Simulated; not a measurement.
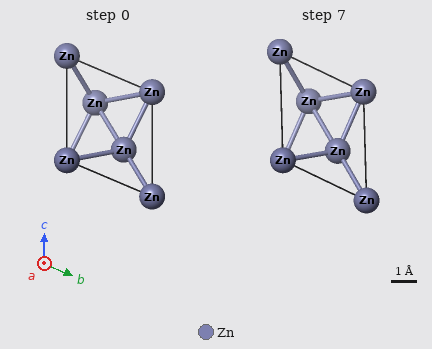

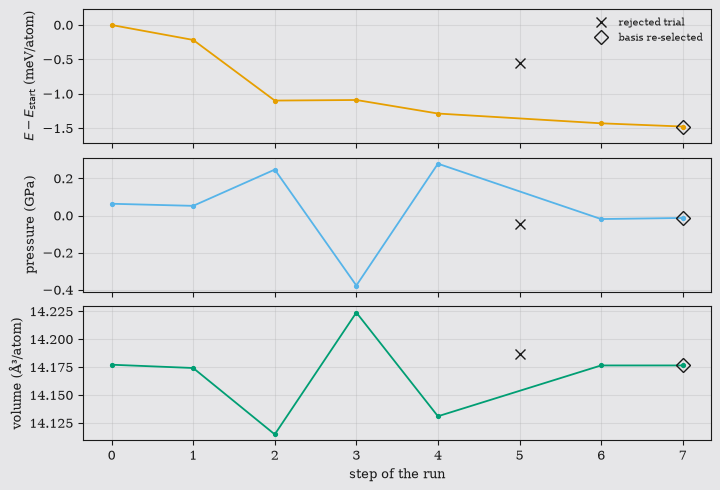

First and last geometry of a relaxation of crystalline Zn (set up in R-3m), with the history of the run. Style: ball-and-stick. Shown: the cell of the calculation, along the a axis.

Case: 3 of 3 Cd sites taken by Zn, cell and atoms relaxed.

Method: DFT PBEsol, scalar-relativistic, plane waves, PAW. Set-up: plane-wave cutoff 420 eV; k-point mesh 14 × 12 × 14; occupations gaussian; smearing width 0.1 eV; no spin polarisation; cell and atoms relaxed; force threshold 0.015 eV/Å; at most 60 steps.

Read the history and describe the run.

It converged. The atoms keep their places relative to the cell (all moves are under 0.005 Å). The drawn cell changes at constant volume: a 2.772 → 2.752 Å (−0.7 %), b 3.845 → 3.852 Å (+0.2 %), c 4.552 → 4.718 Å (+3.6 %), α 111.9° → 116.0°, β 107.7° → 107.0°. Some distances before and after: Zn–Zn 2.665 → 2.752 Å, Zn–Zn 2.772 → 2.686 Å, Zn–Zn 2.772 → 2.752 Å, Zn–Zn 2.665 → 2.676 Å. The space group, which depends on the tolerance, stays R-3m (No. 166). The energy falls by 1.5 meV per atom in 5 accepted moves (7 points after the start). All forces vanish by symmetry, so only the cell relaxes. The pressure goes from 0.06 to −0.01 GPa. The line search rejected the trial step at point 5 of the run, counted from 0. The SCF was repeated once at an unchanged geometry on a basis and grid sized afresh for the cell, which shifted the energy by less than 0.05 meV per atom at most. The run took 4.6 min on 1 thread of AMD EPYC 7R43 64-Core Processor (Zen 3), with other jobs on the host, peak memory 0.79 GiB.

```csv
step,"E − E(0), meV/atom","pressure, GPa","volume, Å³/atom",note
0,0.00,0.06,14.177,
1,-0.22,0.05,14.174,
2,-1.10,0.25,14.115,
3,-1.09,-0.38,14.224,
4,-1.29,0.28,14.131,
5,-0.56,-0.05,14.187,rejected
6,-1.43,-0.02,14.177,
7,-1.47,-0.01,14.177,"same geometry, new basis"
```
